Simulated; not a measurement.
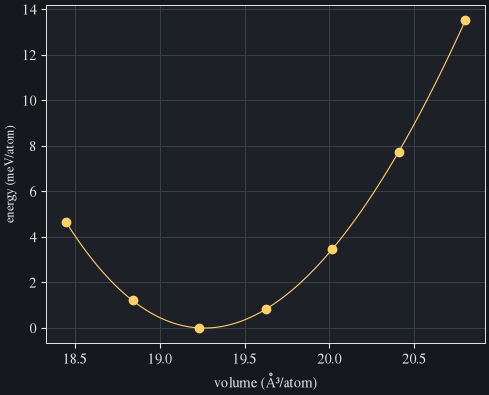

Plotted: energy against volume for CaHBr, space group P4/nmm (No. 129).

Cell as given: a = 3.858 Å, b = 3.858 Å, c = 7.911 Å, α = 90.00°, β = 90.00°, γ = 90.00°; 6 atoms.

Computed with an electronic-structure code: all-electron LAPW DFT, no spin polarisation; energies at scaled volumes of the given cell, shape and fractions fixed, counted from the fit's minimum, third-order Birch-Murnaghan fit. Level: PBEsol.

k mesh 7×7×4; occupations Fermi–Dirac; smearing width 0.05 eV; potentials all electron LAPW, scalar relativistic; program settings basis error eV/atom 0.001.

**How stiff is the solid, and where is its volume at rest?**

A third-order Birch–Murnaghan fit gives V0 = 19.26 Å³/atom, B0 = 40.2 GPa and B′ = 4.1.

Caveats: the atomic fractions, and in a volume scan the shape, are frozen while scaling, which makes layered, chain and framework solids too stiff.

The PBEsol equation of state behind this (6 atoms in its input) took 34 s of wall time on 4 threads of Intel Xeon Platinum 8488C (Sapphire Rapids). The host was shared with other jobs. The program was a development build.
